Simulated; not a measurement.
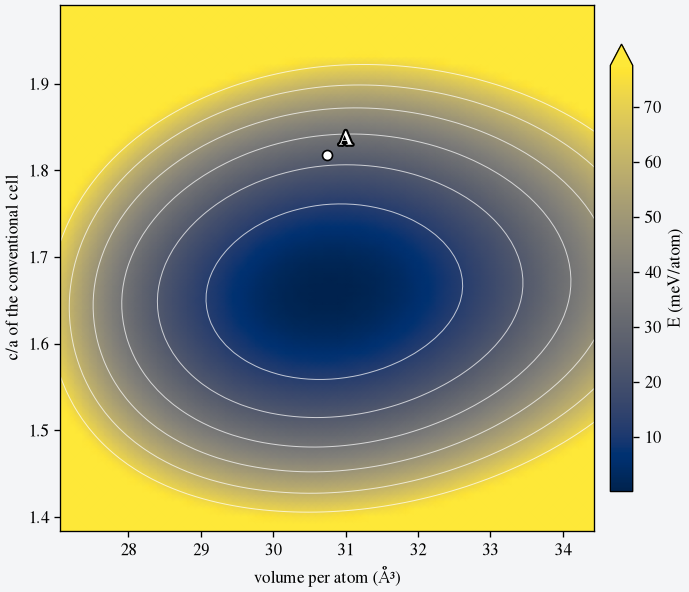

SrMg2Sb2 (P-3m1, No. 164; 5 atoms in the cell). The energy is mapped over volume and the cell's shape. The first coordinate is: volume per atom; the second: c/a of the conventional cell. Relaxed at each point: the atoms inside the fixed cell. The scan uses a 5 × 5 grid. Points are written as (first, second). All energies are given in meV/atom relative to the lowest grid point. The band gap closes in part of the range. The calculation used DFT PBE, scalar-relativistic, plane waves, PAW. Settings: cutoff 520 eV, k-mesh 9×9×4 in the order of the run's cell vectors, gaussian smearing 0.05 eV, no spin polarisation.

In the figure: a smooth colour map with a few white contour lines, one colour for all values above the top of the scale, the point A. Between grid points the surface is interpolated.

**Which way does the force act at A, and how strong is it?**

A, at (30.75 Å³, 1.818), is not a stationary point. The computed force is 2.1 meV/atom for each Å³ towards larger values of volume per atom and 350 meV/atom for each unit towards smaller values of c/a of the conventional cell.

The run behind this (5 atoms in its input) needed 11 min (wall time) on one thread of Intel Xeon 6975P-C (Granite Rapids). Command: `dft run input.yaml --threads 1 --pin off --max-ram 2048MiB --backend cpu --events-out ev --progress --plain --runs-dir out`. The host was shared with other jobs. The program was a development build.
